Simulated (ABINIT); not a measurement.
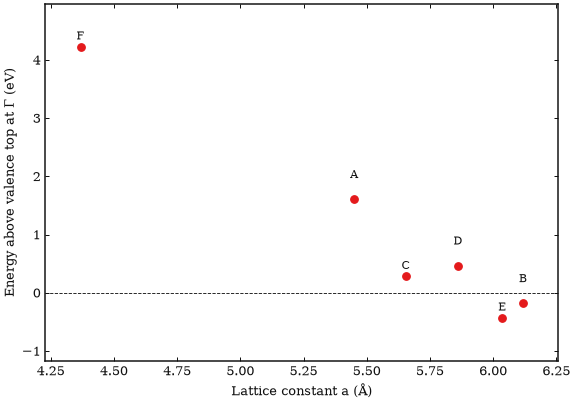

Lowest conduction level at Γ, counted from the valence-band top at Γ, for six zincblende crystals against the lattice constant, each in its database cell. A negative value at Γ means that the s-like level, then filled, lies under the p-like triplet: the bands are inverted and there is no gap. All by ABINIT with LDA, without spin-orbit coupling, no moments; potentials: JTH PAW LDA v2.0.

> Which letter is which compound? They are GaAs, InP, GaP, InAs, AlN and GaSb.

A is GaP; B is GaSb; C is GaAs; D is InP; E is InAs; F is AlN.

> Does the value at Γ follow the lattice constant?

Closely: it falls by about 2.6 eV per Å (correlation −0.98). More than one element changes from compound to compound, so size isn't the only cause. The lowest value is −0.43 eV (InAs) and the highest 4.22 eV (AlN).

```
compound  a (Å)    k mesh  Γ (eV)  smallest gap found (eV)
     AlN  4.368  13×13×13    4.22                     3.32
     GaP  5.451  10×10×10    1.61                     1.45
    GaAs  5.654  10×10×10    0.28                     0.28
     InP  5.861  10×10×10    0.46                     0.46
    InAs  6.036  10×10×10   −0.43                     none
    GaSb  6.118  10×10×10   −0.18                     none
```

Spin-orbit coupling is left out, which matters for Sb, In and As. LDA, GGA and most meta-GGA functionals understate gaps. The usual form of AlN is wurtzite. GaP: measured GaP has its conduction bottom near X; the order of its valleys hangs on the functional and the volume. Measured InAs has a positive gap at its own volume; this functional understates it. Measured GaSb has a positive gap at its own volume; this functional understates it. The cells aren't all at rest for this functional, so they lie at different pressures. In AlN and GaP the smallest gap lies off the points plotted.

Cost: 6 timed runs behind this (LDA single point; inputs of 2 atoms) took 19 to 35 s of wall time each (median 26 s), on one thread of Arm Neoverse V1 or Arm Neoverse V2. Launch command: `abinit run.abi > log 2>&1`. The hosts were shared with other jobs.
